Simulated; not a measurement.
Geometry relaxation, with input and output: AlAs

- system: AlAs (F-43m, 2 atoms in the cell)
- method: DFT PBE, scalar-relativistic, plane waves, PAW, no spin polarisation

The structure derives from a Materials Project entry. Figures and captions count atoms from 1; the log counts them from 0 in places.

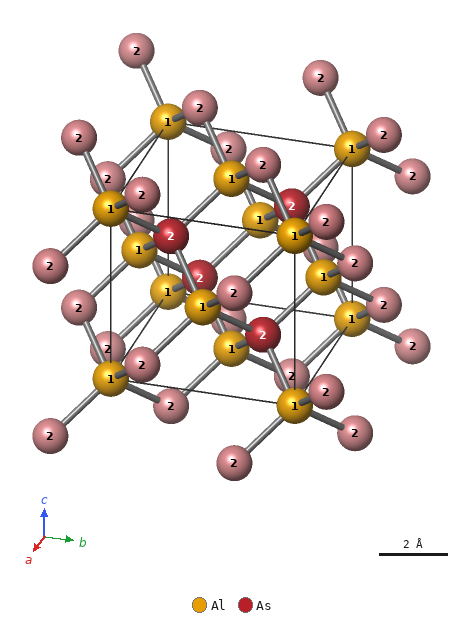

**Figure 1.** The starting structure (ball-and-stick view of the cell 4 times as large as that of the calculation, set on its symmetry axes, seen at an oblique angle; neighbours outside the cell are drawn fainter; atoms are numbered from 1 in the order of the input). Near neighbours in the crystal (not all of them lie inside the picture): Al has 4 As at 2.46 Å; As has 4 Al at 2.46 Å.

## The input
```yaml
crystal:
  lattice:
    - [0.0, 2.8379008005, 2.8379008005]
    - [2.8379008005, 0.0, 2.8379008005]
    - [2.8379008005, 2.8379008005, 0.0]
  atoms:
    - { symbol: Al, position: [0.0, 0.0, 0.0] }
    - { symbol: As, position: [0.75, 0.75, 0.75] }
basis:
  ecutwfc: 420
kpoints:
  mp_grid: { grid: [8, 8, 8] }
hamiltonian:
  xc: pbe
scf:
  occupations: { method: gaussian, width: 0.02 }
output:
  forces: true
  stress: true
  eigenvalues: true
  write_density: true
  write_potential: true
  elf: true
  volumetric_format: npy
relax:
  adjacent_minimum: "off"
  f_tol: 0.005
  max_steps: 80
  cell: { stress_tol: 0.05 }
```

Run on 1 thread of Intel Xeon @ 2.50GHz (Skylake/Cascade Lake), 176 GiB of memory available, shared host.

Command:
```bash
dft run input.yaml --threads 1 --pin off --max-ram 2560MiB --backend cpu --events-out ev --progress --plain --runs-dir out
```

## What the program printed
```
Engine: dft, x86_64-unknown-linux-gnu
Pseudopotentials: kind: paw
Pseudopotential: Al, paw, valence charge 3, recommended cutoff 420 eV (normal), Al.paw
Pseudopotential: As, paw, valence charge 15, recommended cutoff 420 eV (normal), As.paw
Functional definition: PBE
  parameter kappa = 0.804
  parameter beta = 0.06672455060314922
  exchange = pbe_x(kappa = kappa, mu = beta*pi^2/3)
  correlation = pbe_c(beta = beta)
Crystal: 2 atoms, lattice volume = 45.711 Å³
Basis set: ecut = 420 eV, 893 PW (Γ), exchange–correlation on 54×54×54 points (8 copies of the dense FFT grid, shifted against one another)
Bands: 13, of which v1, the nominal top of the filled ones, is band 9 counted from 1 (8 counted from 0)
Symmetry: 24 space group operations
Space group: F-43m (ITA 216), of the structure as read, at distance tolerance 3.6e-5 Å
k-points: 29 of 512 (time reversal used)
Non-local potential: Al, projectors of the file, l = 0: 2, l = 1: 2, l = 2: 1
Non-local potential: As, projectors of the file, l = 0: 2, l = 1: 2, l = 2: 3, l = 3: 1
PAW form: soft (Blöchl's): semilocal exchange-correlation on the pseudo side does not see the compensation charge
PAW one-centre angular grid: Al, 110 points (default); XC on 64 Gauss nodes
PAW one-centre angular grid: As, 590 points (default); XC on 64 Gauss nodes
Initial density: superposition of atomic densities (neutral atoms: chi_scale 0, normalization atom), corrected by the library's trained network
Initial wavefunctions: pseudopotential atomic-orbital guess
Functional: x = pbe(κ = 0.804, μ = 0.2195149727645171), c = pbe(β = 0.06672455060314922)
SCF iter   1: F=—  HF=-5394.607477 eV  |F-HF|=—  |Δ(HF+E_count)|=         —  Δρ=1.68e-3  dr2=2.38e-3  ethr=1.77e-3  ⟨swp⟩=6.0  Hψ=2341  notcnv=0
preconditioner: auto → none  [insulator: Δε(μ)=1.433 eV  Ē_g=9.866 eV  σ=0.020 eV  W_gap=1.00  n_scr=14 (ndim 8)  ℏωp=15.5 eV  f_vac=0.006  D(μ)=0.00/eV (n_scr^D=0)  ε∞_Penn≈3.5]
SCF iter   2: F=—  HF=-5394.606713 eV  |F-HF|=—  |Δ(HF+E_count)|=   7.64e-4  Δρ=4.96e-4  dr2=1.09e-4  ethr=1.32e-5  ⟨swp⟩=2.1  Hψ=806  notcnv=0
SCF iter   3: F=—  HF=-5394.606756 eV  |F-HF|=—  |Δ(HF+E_count)|=   4.24e-5  Δρ=2.00e-4  dr2=1.30e-5  ethr=6.08e-7  ⟨swp⟩=1.8  Hψ=452  notcnv=0
SCF iter   4: F=—  HF=-5394.606723 eV  |F-HF|=—  |Δ(HF+E_count)|=   3.25e-5  Δρ=2.22e-5  dr2=1.12e-7  ethr=7.21e-8  ⟨swp⟩=2.0  Hψ=491  notcnv=0
iter 5 did not close the SCF: its close was put off for the readings that it lacked (scf_convergence_deferred on its scf_iter line)
SCF iter   5: F=-5394.606723 eV  HF=-5394.606723 eV  |F-HF|=6.98e-9  |Δ(HF+E_count)|=   1.81e-7  Δρ=2.14e-6  dr2=2.11e-9  ethr=6.20e-10  ⟨swp⟩=2.0  Hψ=627  notcnv=0
SCF iter   6: F=-5394.606723 eV  HF=-5394.606723 eV  |F-HF|=4.89e-10  |Δ(HF+E_count)|=   2.93e-9  Δρ=9.59e-7  dr2=2.43e-10  ethr=1.17e-11  ⟨swp⟩=4.7  Hψ=1808  notcnv=0
SCF 1 converged in 6 iterations: F = -5394.606723 eV  dr2 = 2.43e-10
  greatest PAW one-centre occupation: 0.999 electrons in one spin orbital (limit 2), on the As atom at site 1 (counted from 0), in its partial waves of l = 2
relax step   1: F+E_penalty+E_count = -5394.60672327 eV  Δ(F+E_penalty+E_count) = +0.000e0 eV  max|allowed force component| = 1.070e-16 eV/Å  Δτ_max = 0.0000 Å  P = +1.976 GPa  Ω = 45.711 Å³  (6 SCF iters, dr2 threshold 1.00e-7 eV, accepted)
Crystal: 2 atoms, lattice volume = 46.821 Å³
Basis set: ecut = 420 eV, 941 PW (Γ), exchange–correlation on 54×54×54 points (8 copies of the dense FFT grid, shifted against one another)
Initial density: handed on by an earlier stage of this run
Initial wavefunctions: those handed on with the density
iter 1 solved again at ethr=4.33e-6 eV; its pass at ethr=3.10e-3 eV (dr2=7.80e-4 eV) is discarded
SCF iter   1: F=—  HF=-5394.614283 eV  |F-HF|=—  |Δ(HF+E_count)|=         —  Δρ=1.00e-3  dr2=7.40e-4  ethr=4.33e-6  ⟨swp⟩=2.0  Hψ=2616  notcnv=0
preconditioner: auto → none  [insulator: Δε(μ)=1.491 eV  Ē_g=9.749 eV  σ=0.020 eV  W_gap=1.00  n_scr=14 (ndim 8)  ℏωp=15.3 eV  f_vac=0.009  D(μ)=0.00/eV (n_scr^D=0)  ε∞_Penn≈3.5]
SCF iter   2: F=—  HF=-5394.614142 eV  |F-HF|=—  |Δ(HF+E_count)|=   1.41e-4  Δρ=4.37e-4  dr2=1.00e-4  ethr=4.11e-6  ⟨swp⟩=2.5  Hψ=479  notcnv=0
SCF iter   3: F=—  HF=-5394.614092 eV  |F-HF|=—  |Δ(HF+E_count)|=   5.01e-5  Δρ=1.10e-4  dr2=9.81e-6  ethr=5.57e-7  ⟨swp⟩=3.0  Hψ=647  notcnv=0
SCF iter   4: F=—  HF=-5394.614090 eV  |F-HF|=—  |Δ(HF+E_count)|=   1.62e-6  Δρ=3.42e-5  dr2=3.50e-7  ethr=5.45e-8  ⟨swp⟩=2.0  Hψ=638  notcnv=0
SCF iter   5: F=-5394.614091 eV  HF=-5394.614091 eV  |F-HF|=3.92e-9  |Δ(HF+E_count)|=   3.59e-7  Δρ=3.90e-6  dr2=5.62e-9  ethr=1.11e-9  ⟨swp⟩=8.9  Hψ=2516  notcnv=0
SCF 2 converged in 5 iterations: F = -5394.614091 eV  dr2 = 5.62e-9
relax step   2: F+E_penalty+E_count = -5394.61409083 eV  Δ(F+E_penalty+E_count) = -7.368e-3 eV  max|allowed force component| = 3.968e-17 eV/Å  Δτ_max = 0.0000 Å  P = +0.244 GPa  Ω = 46.821 Å³  energy of the carried Pulay correction = -1.996e-4 eV  (5 SCF iters, dr2 threshold 2.00e-7 eV, accepted)
Crystal: 2 atoms, lattice volume = 46.982 Å³
iter 1 solved again at ethr=8.58e-8 eV; its pass at ethr=3.10e-3 eV (dr2=1.54e-5 eV) is discarded
SCF iter   1: F=—  HF=-5394.614243 eV  |F-HF|=—  |Δ(HF+E_count)|=         —  Δρ=1.40e-4  dr2=1.47e-5  ethr=8.58e-8  ⟨swp⟩=2.0  Hψ=2529  notcnv=0
preconditioner: auto → none  [insulator: Δε(μ)=1.503 eV  Ē_g=9.735 eV  σ=0.020 eV  W_gap=1.00  n_scr=14 (ndim 8)  ℏωp=15.3 eV  f_vac=0.007  D(μ)=0.00/eV (n_scr^D=0)  ε∞_Penn≈3.5]
SCF iter   2: F=—  HF=-5394.614189 eV  |F-HF|=—  |Δ(HF+E_count)|=   5.38e-5  Δρ=6.22e-5  dr2=2.05e-6  ethr=8.17e-8  ⟨swp⟩=2.4  Hψ=469  notcnv=0
SCF iter   3: F=—  HF=-5394.614189 eV  |F-HF|=—  |Δ(HF+E_count)|=   5.81e-8  Δρ=1.59e-5  dr2=2.04e-7  ethr=1.14e-8  ⟨swp⟩=3.0  Hψ=649  notcnv=0
SCF iter   4: F=-5394.614189 eV  HF=-5394.614189 eV  |F-HF|=6.51e-9  |Δ(HF+E_count)|=   3.42e-8  Δρ=5.07e-6  dr2=7.63e-9  ethr=8.24e-10  ⟨swp⟩=8.8  Hψ=2626  notcnv=0
SCF 3 converged in 4 iterations: F = -5394.614189 eV  dr2 = 7.63e-9
relax step   3: F+E_penalty+E_count = -5394.61418942 eV  Δ(F+E_penalty+E_count) = -9.859e-5 eV  max|allowed force component| = 2.053e-17 eV/Å  Δτ_max = 0.0000 Å  P = +0.011 GPa  Ω = 46.982 Å³  energy of the carried Pulay correction = -2.280e-4 eV  (4 SCF iters, dr2 threshold 1.48e-7 eV, accepted)
Basis set: ecut = 420 eV, 941 PW (Γ), exchange–correlation on 60×60×60 points (8 copies of the dense FFT grid, shifted against one another)
Initial wavefunctions: pseudopotential atomic-orbital guess (no wavefunctions were taken with the density)
iter 1 solved again at ethr=1.51e-7 eV; its pass at ethr=3.10e-3 eV (dr2=2.72e-5 eV) is discarded
SCF iter   1: F=—  HF=-5394.614434 eV  |F-HF|=—  |Δ(HF+E_count)|=         —  Δρ=2.47e-5  dr2=3.37e-8  ethr=1.51e-7  ⟨swp⟩=2.7  Hψ=3229  notcnv=0
preconditioner: auto → none  [insulator: Δε(μ)=1.504 eV  Ē_g=9.735 eV  σ=0.020 eV  W_gap=1.00  n_scr=14 (ndim 8)  ℏωp=15.3 eV  f_vac=0.006  D(μ)=0.00/eV (n_scr^D=0)  ε∞_Penn≈3.5]
SCF iter   2: F=—  HF=-5394.614442 eV  |F-HF|=—  |Δ(HF+E_count)|=   8.72e-6  Δρ=1.31e-5  dr2=1.30e-8  ethr=1.87e-10  ⟨swp⟩=2.0  Hψ=639  notcnv=0
SCF iter   3: F=—  HF=-5394.614443 eV  |F-HF|=—  |Δ(HF+E_count)|=   8.75e-7  Δρ=3.72e-6  dr2=1.05e-9  ethr=7.20e-11  ⟨swp⟩=2.0  Hψ=493  notcnv=0
SCF iter   4: F=—  HF=-5394.614443 eV  |F-HF|=—  |Δ(HF+E_count)|=   7.62e-8  Δρ=5.31e-7  dr2=7.98e-11  ethr=5.83e-12  ⟨swp⟩=2.0  Hψ=638  notcnv=0
SCF iter   5: F=-5394.614443 eV  HF=-5394.614443 eV  |F-HF|=2.18e-11  |Δ(HF+E_count)|=  9.51e-10  Δρ=1.18e-7  dr2=5.54e-12  ethr=1.00e-12  ⟨swp⟩=5.8  Hψ=1426  notcnv=0
SCF 4 converged in 5 iterations: F = -5394.614443 eV  dr2 = 5.54e-12
relax step   4: F+E_penalty+E_count = -5394.61444345 eV  Δ(F+E_penalty+E_count) = -2.540e-4 eV  max|allowed force component| = 2.458e-17 eV/Å  Δτ_max = 0.0000 Å  P = +0.018 GPa  Ω = 46.982 Å³  stress off target by 1.81e-2 GPa  SCF on the basis re-selected at this cell (its energy is not comparable with the rows above)  (5 SCF iters)
```

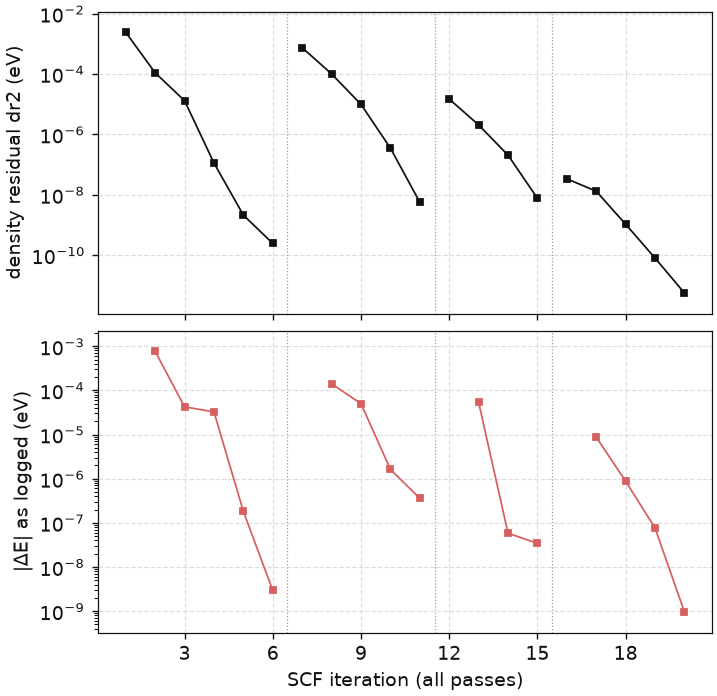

**Figure 2.** Convergence of the self-consistent field: density residual dr2 and size of the energy change against the SCF iteration. The dotted lines part the SCF passes of the relaxation: geometry steps, rejected trials and re-solves on a re-selected basis. The passes take 6, 5, 4 and 5 iterations.

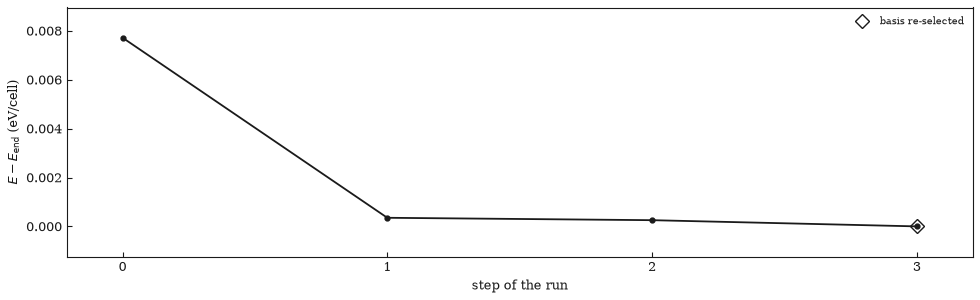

**Figure 3.** Progress of the relaxation, step by step (the first geometry is step 0 here and step 1 in the log).

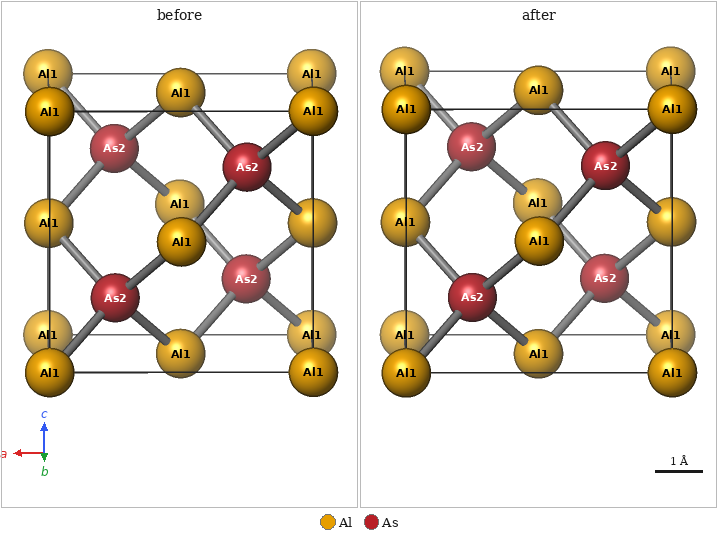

**Figure 4.** Before (left) and after (right) the relaxation, at one scale (ball-and-stick view of the cell 4 times as large as that of the calculation, set on its symmetry axes, seen at an oblique angle). Over 2 geometry steps the energy falls by 7.5 meV per cell of the calculation. All forces vanish by symmetry, so only the cell relaxes. The pressure goes from 1.98 to 0.02 GPa. No atom moves by more than 0.005 Å relative to the cell. Cell: a = b = c 5.676 → 5.728 Å (+0.9 %). Volume +2.8 %. Among the contacts that change: Al1–As2 2.458 → 2.480 Å. The space group stays F-43m (No. 216). A last SCF at the same geometry on a re-selected plane-wave basis shifts the energy by −0.3 meV per cell of the calculation. (Atoms are counted from 1 in the order of the input.)

```
basis re-selected at this cell: Δ(F+E_penalty+E_count) = -2.540e-4 eV, ΔP = +0.008 GPa vs the last step (what re-selecting the basis moved, of the pressure what is left beyond the Pulay correction that the steps carried, after the strain that the cell walked since its last selection, with what the two solves' SCF thresholds leave and, on support functions, any second-order correction that the steps lacked; it is no measure of the basis error at this ecutwfc). The dense FFT grid was sized anew with the basis: this SCF ran on 30×30×30 points, the steps before it on 27×27×27, so part of this shift can come from that change (see relax.cell in the input reference). This SCF's stress stands 1.81e-2 GPa from its target on what of the cell is left free (relax.cell.stress_tol is 5.00e-2 GPa) and its largest allowed force component is 2.46e-17 eV/Å (relax.f_tol is 5.00e-3 eV/Å): within both
SCF converged after 5 iterations
Free energy (F): -5394.614443 eV
Harris-Foulkes:  -5394.614443 eV  (|F-HF|=2.18e-11)
Internal energy: -5394.614443 eV  (E = F + TS)
E sigma→0 (E₀):  -5394.614443 eV
Fermi energy:    6.738128 eV
--- Per-component energies (eV) ---
  E_band       = -272.518997
  E_kinetic    = 125.791136
  E_local      = -2140.828414  (includes V_loc(G=0)·N_el)
  E_nonlocal   = -660.043130
  E_hartree    = 1141.425864
  E_xc         = -118.642929
  E_vxc        = -107.840489  (∫ρ·V_xc dr)
  E_paw        = -2303.044394  (= ΣΔE_a)
  E_vpaw       = 227.550064  (= ΣTr[D̂ρ^β])
  E_aug_tail   = 0.000007  (compensation charges beyond the density's cutoff)
  E_ewald      = -1439.272584
  E_smearing   = -0.000000  (= −TS)
  E_closure    = 0.000000  (closes the sum)
  Σ components = -5394.614443   (vs F -5394.614443, Δ=0.00e0)
--- Forces (eV/Å), atoms counted from 1 ---
  atom   1  Al    -0.00000000    -0.00000000     0.00000000
  atom   2  As     0.00000000     0.00000000    -0.00000000
  max |Σ_I F_I| component: 4.34e-17 eV/Å
--- Stress (GPa, compression-positive) ---
        0.018143      -0.000000      -0.000000
       -0.000000       0.018143       0.000000
       -0.000000       0.000000       0.018143
  P = ⅓ Tr σ = 0.0181 GPa (0.181 kbar)
--- Band table (eV; the first three rows and the last of 29) ---
  k-point 0: bands = ["-28.3844", "-28.3844", "-28.3844", "-28.3750", "-28.3750", "-5.6833", "5.9864", "5.9864", "5.9864", "7.7634", "10.2282", "10.2282", "10.2282"]
  k-point 1: bands = ["-28.3844", "-28.3843", "-28.3843", "-28.3750", "-28.3750", "-5.5376", "4.5640", "5.8318", "5.8318", "8.5674", "10.5005", "10.5005", "10.5798"]
  k-point 2: bands = ["-28.3843", "-28.3840", "-28.3840", "-28.3750", "-28.3750", "-5.1350", "2.6684", "5.5252", "5.5252", "8.4591", "10.8438", "10.8438", "12.2347"]
  k-point 28: bands = ["-28.3842", "-28.3838", "-28.3828", "-28.3752", "-28.3746", "-3.8048", "1.0028", "2.9498", "3.2884", "10.3027", "11.4517", "11.5711", "12.0124"]
--- Relaxed structure (3 steps of the walk, 3 accepted, 1 SCFs on fresh bases) ---
  F+E_penalty+E_count = -5394.61444345 eV   max|allowed force component| = 2.458e-17 eV/Å   (the final SCF, on the basis selected at the relaxed cell)
  cell:  # Å, volume = 46.9817 Å³
    - [-3.8215290246716945e-35, 2.86395615962259, 2.86395615962259]
    - [2.86395615962259, 1.1846739976482244e-33, 2.86395615962259]
    - [2.86395615962259, 2.86395615962259, 2.598639736776751e-33]
  atoms:
    - { symbol: Al, position: [4.587929533186612e-34, -5.040360180527048e-34, -5.7048676938083145e-34] }
    - { symbol: As, position: [0.75, 0.75, 0.75] }
```

## Trajectory as extended XYZ (Å, eV, eV/Å), 4 frames, from step=1 to step=4
```
2
Lattice="0.0000 2.8379 2.8379 2.8379 0.0000 2.8379 2.8379 2.8379 0.0000" Properties=species:S:1:pos:R:3:forces:R:3 step=1 energy=-5394.60672 pressure_GPa=1.98
Al    0.0000    0.0000    0.0000    0.0000   0.0000   0.0000
As    4.2569    4.2569    4.2569    0.0000   0.0000   0.0000
2
Lattice="0.0000 2.8607 2.8607 2.8607 0.0000 2.8607 2.8607 2.8607 0.0000" Properties=species:S:1:pos:R:3:forces:R:3 step=2 energy=-5394.61409 pressure_GPa=0.24
Al    0.0000    0.0000    0.0000    0.0000   0.0000   0.0000
As    4.2910    4.2910    4.2910    0.0000   0.0000   0.0000
2
Lattice="0.0000 2.8640 2.8640 2.8640 0.0000 2.8640 2.8640 2.8640 0.0000" Properties=species:S:1:pos:R:3:forces:R:3 step=3 energy=-5394.61419 pressure_GPa=0.01
Al    0.0000    0.0000    0.0000    0.0000   0.0000   0.0000
As    4.2959    4.2959    4.2959    0.0000   0.0000   0.0000
2
Lattice="0.0000 2.8640 2.8640 2.8640 0.0000 2.8640 2.8640 2.8640 0.0000" Properties=species:S:1:pos:R:3:forces:R:3 step=4 energy=-5394.61444 pressure_GPa=0.02
Al    0.0000    0.0000    0.0000    0.0000   0.0000   0.0000
As    4.2959    4.2959    4.2959    0.0000   0.0000   0.0000
```

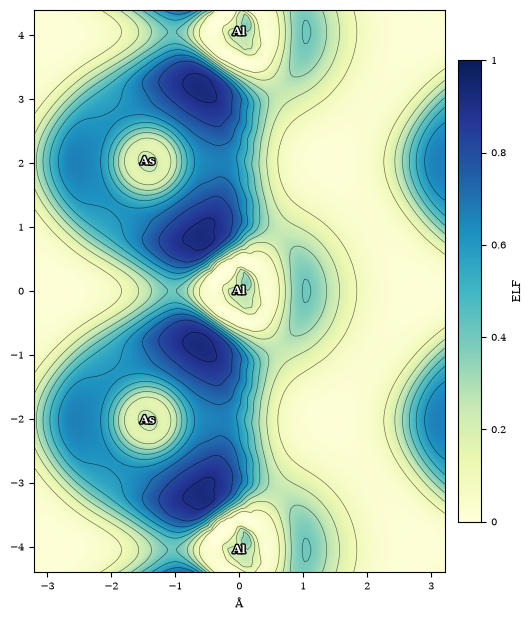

**Figure 5.** Electron localisation function on the (011) plane of the conventional cell. The plane passes through Al and As nuclei. Al–As (2.48 Å): the ELF peaks at about 0.90 between the atoms (localised, shared-pair bonding). In a PAW calculation such maps are meaningful between the atoms, not at the nuclei.

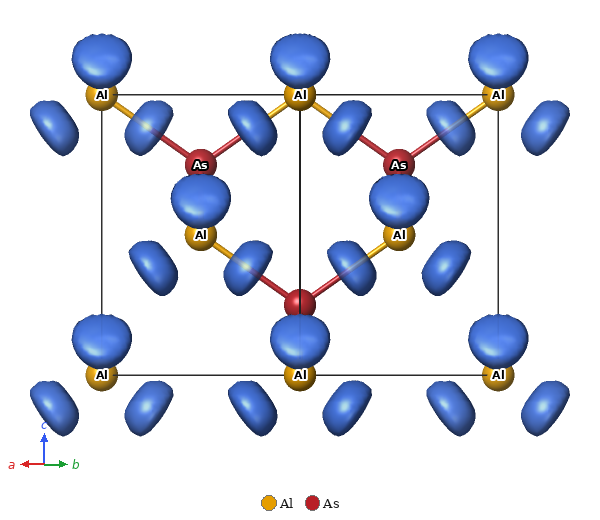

**Figure 6.** Isosurface of the ELF at 0.8 (blue), seen along [110]. Only the valence region is drawn (cores and ρ < 0.01 e/Å³ removed). Sticks mark near contacts. The outline is the cell set on symmetry axes.

## Key numbers

- outcome: converged
- space group (tolerance 0.01 Å): F-43m (216)
- electrons treated: 18
- free energy: −5394.6144 eV
- Fermi energy: 6.738 eV
- gap on the k-point mesh: 1.50 eV
- pressure: 0.02 GPa
- final volume: 46.98 Å³
- largest force (length of the vector) at the end: under 0.001 eV/Å
- final cell: a = 4.050 Å, b = 4.050 Å, c = 4.050 Å, α = 60.00°, β = 60.00°, γ = 60.00°
- wall time: 13 s
- peak memory: 0.44 GiB
